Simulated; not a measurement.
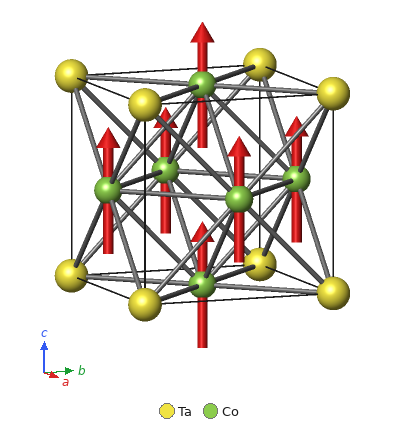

Structure drawing (ball-and-stick), viewed slightly off an axis. The simulation cell is outlined; an atom on or near a face, edge or corner is repeated at each equivalent position. Arrows are the site magnetic moments above 0.25 μB; longer means larger, and red and blue are up and down (without spin-orbit coupling the axis itself is arbitrary).

This is the state reached for TaCo3. Run with DFT PBEsol, scalar-relativistic, plane waves, PAW and these settings: an energy cutoff of 420 eV, 12×12×12 k-mesh, Gaussian smearing of 0.1 eV, collinear spins.

What order do the moments form, and how large are they?

Ferromagnetic (within this cell). Site moments: 3 Co +0.8 μB. The net spin moment of the whole cell is 1.8 μB, including what lies between the atoms and on sites without an arrow.

Its origin is a structure listed in the Materials Project, with elements exchanged, so it need not be a known form of the compound. The cell was then strained or its atoms displaced on purpose. The program was used for an electronic-structure calculation on it.

At this level of theory the cell isn't at rest (stretched, at -23 GPa), so its distances can differ from those at equilibrium, the more so the softer the solid, and its magnetic state may change on relaxation.

Time and hardware: the PBEsol single point behind this (4 atoms in its input) took 47 s of wall time on one thread (processor not recorded). Launch command: `dft run input.yaml --threads 1 --pin off --max-ram 1331MiB --backend cpu --events-out ev --progress --plain --runs-dir out`. The program was a development build.
